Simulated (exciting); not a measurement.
# Energy of Re along an even scaling of the cell

System: Re (2 atoms in the cell).
Method: Kohn-Sham DFT of a periodic cell, PBE, all-electron LAPW+lo, shipped species files, no spin polarisation (exciting sodium).

The 7 runs differ only in the geometry, by an even scaling of the cell at fixed fractional positions. The structure derives from an entry of the Crystallography Open Database.

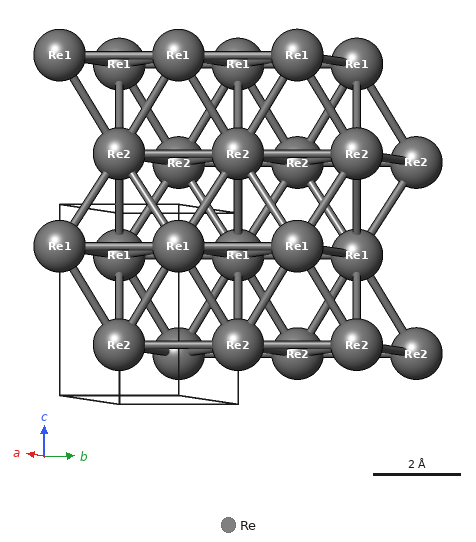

Figure 1. The structure of run 4 (ball-and-stick view of the cell of the calculation, repeated 2 × 3 × 2, seen at an oblique angle; atoms are numbered from 1 in the order of the input). An atom can appear more than once, as a periodic image.

### Input of run 4
```
<input>
  <title>Re</title>
  <structure speciespath="./" tshift="false">
    <crystal scale="1">
      <basevect>5.217155884867 0.000000000000 0.000000000000</basevect>
      <basevect>-2.608577942433 4.518189531858 0.000000000000</basevect>
      <basevect>0.000000000000 0.000000000000 8.424777008807</basevect>
    </crystal>
    <species speciesfile="Re.xml" rmt="2.3">
      <atom coord="0.666666666700 0.333333333300 0.750000000000"/>
      <atom coord="0.333333333300 0.666666666700 0.250000000000"/>
    </species>
  </structure>
  <groundstate do="fromscratch" ngridk="11 11 6" rgkmax="9" gmaxvr="14" lmaxapw="10" lmaxmat="10" lmaxvr="8" xctype="GGA_PBE" stype="Fermi Dirac" swidth="0.00183747" nempty="18" ValenceRelativity="iora*" epsengy="1e-05" epspot="1e-05" maxscl="60" tforce="true" outputlevel="normal"/>
</input>
```

Command:
```bash
OMP_NUM_THREADS=1 exciting_smp
```

Lattice vectors (Å) and fractional positions of run 4:
```
   2.760800    0.000000    0.000000
  -1.380400    2.390923    0.000000
   0.000000    0.000000    4.458200
Re  0.666667  0.333333  0.750000
Re  0.333333  0.666667  0.250000
```

Run 2 has the same physical settings and fractional positions; its lattice vectors (Å) are:
```
   2.723487    0.000000    0.000000
  -1.361744    2.358609    0.000000
   0.000000    0.000000    4.397947
```

### Results, with one run withheld

| run | volume per atom (Å³) | free energy per atom, from the lowest run given (meV) |
| --- | --- | --- |
| 1 | 13.831 | 113.18 |
| 2 | 14.125 | ? |
| 3 | 14.420 | 24.56 |
| 4 | 14.714 | 4.76 |
| 5 | 15.008 | 0.00 |
| 6 | 15.303 | 7.58 |
| 7 | 15.597 | 27.07 |

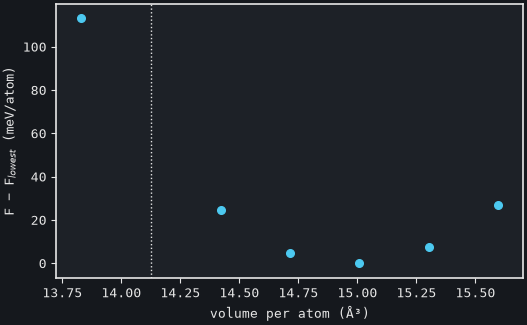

Figure 2. Free energy per atom of the runs given; the dotted line marks run 2.

Fit the runs given and predict run 2.

A cubic polynomial in V^(−2/3) (the Birch–Murnaghan form), fitted to the 6 runs given, misses them by at most 0.21 meV per atom. With x = V^(−2/3) − 0.16594 Å⁻², it reads F = 2.228 + 3750.2 x + 1.4118e+06 x² + 1.3536e+06 x³ (meV per atom). At run 2 it gives 60.02 meV per atom, and the run itself gives 59.93. The fit has its minimum at 14.973 Å³ per atom, where V d²F/dV² gives 362 GPa. Cell shape and fractional positions are held, so this is the stiffness under even scaling; the relaxed bulk modulus wasn't computed.

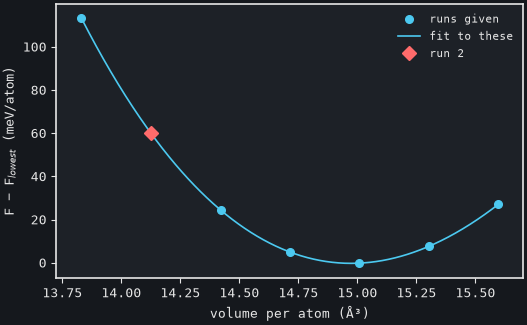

Figure 3. The fit and the withheld run.

### Some lines of the output (run 2)
```
[...]
 Absolute change in total energy   (target) :  0.445349E-03  ( 0.100000E-04)
 Total energy                               :    -33436.04010459
 Fermi energy                               :         0.61892055
 DOS at Fermi energy (states/Ha/cell)       :        38.29543159
 Absolute change in total energy   (target) :  0.400641E-04  ( 0.100000E-04)
 Total energy                               :    -33436.04010950
 Fermi energy                               :         0.61892056
 DOS at Fermi energy (states/Ha/cell)       :        38.29543458
 Absolute change in total energy   (target) :  0.491338E-05  ( 0.100000E-04)
 Total energy                               :    -33436.04010697
 DOS at Fermi energy (states/Ha/cell)       :        38.29543456
 Absolute change in total energy   (target) :  0.252886E-05  ( 0.100000E-04)
 Total energy                               :    -33436.04010820
 DOS at Fermi energy (states/Ha/cell)       :        38.29543506
```

Notes: Spin–orbit coupling is left out, which matters for Re.

Wall time of the runs with 2 atoms in the input: PBE single point, 2.2 min; PBE equation of state (6 runs), 2 to 2.3 min each. They ran on one thread of Arm Neoverse V1. Each time covers all that its run computed. The hosts were shared, so the times are rough.
